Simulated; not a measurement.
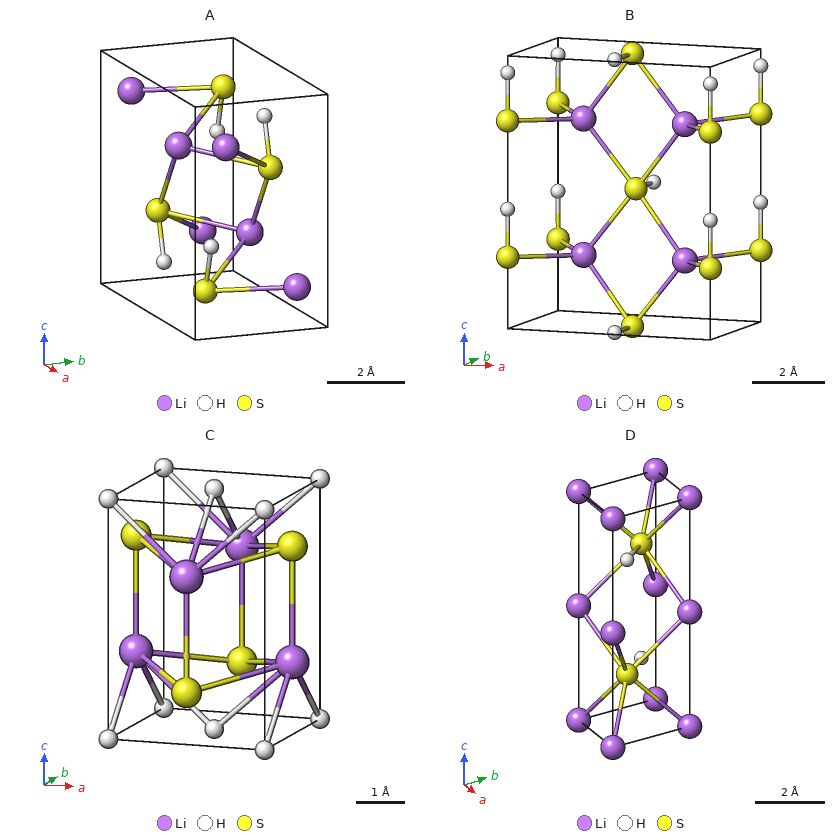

Four structures of LiHS, each relaxed to rest (conventional cells in solid outline, small ones repeated, each panel with its own scale). Method: DFT PBEsol, scalar-relativistic, plane waves, PAW, without spin polarisation.

**Name the structure in each panel.**

A: 12 atoms a cell on a primitive orthorhombic lattice, Pnma; B: 12 atoms a cell on a primitive orthorhombic lattice, Pmc2_1; C: PbFCl type, P4/nmm; D: ZrBeSi type, P6_3/mmc.

**Which of these is lowest in energy, and how far above it do the others lie?**

B, then A (+68 meV/atom), D (+314 meV/atom) and C (+482 meV/atom), energies at zero smearing.

**Collect the results in a table.**

| panel | structure | E − E(lowest) (meV/atom) | volume (Å³/atom) | gap (eV) |
| --- | --- | --- | --- | --- |
| B | Pmc2_1 | 0 | 15.2 | 3.27 |
| A | Pnma | 68 | 13.2 | 3.13 |
| D | P6_3/mmc | 314 | 10.8 | 0.94 |
| C | P4/nmm | 482 | 10.6 | metal |

Some of these may be structure types tried for this composition rather than known phases, and the most stable form need not be among them. Gaps are taken on the k-mesh or band path of each run.

Time and hardware: 4 timed runs behind this (PBEsol cell relaxation; inputs of 6 to 12 atoms) took 13 to 90 s of wall time each, on one thread of Arm Neoverse V2 or Intel Xeon at 2.7 GHz. The hosts were shared with other jobs. The program was a development build.
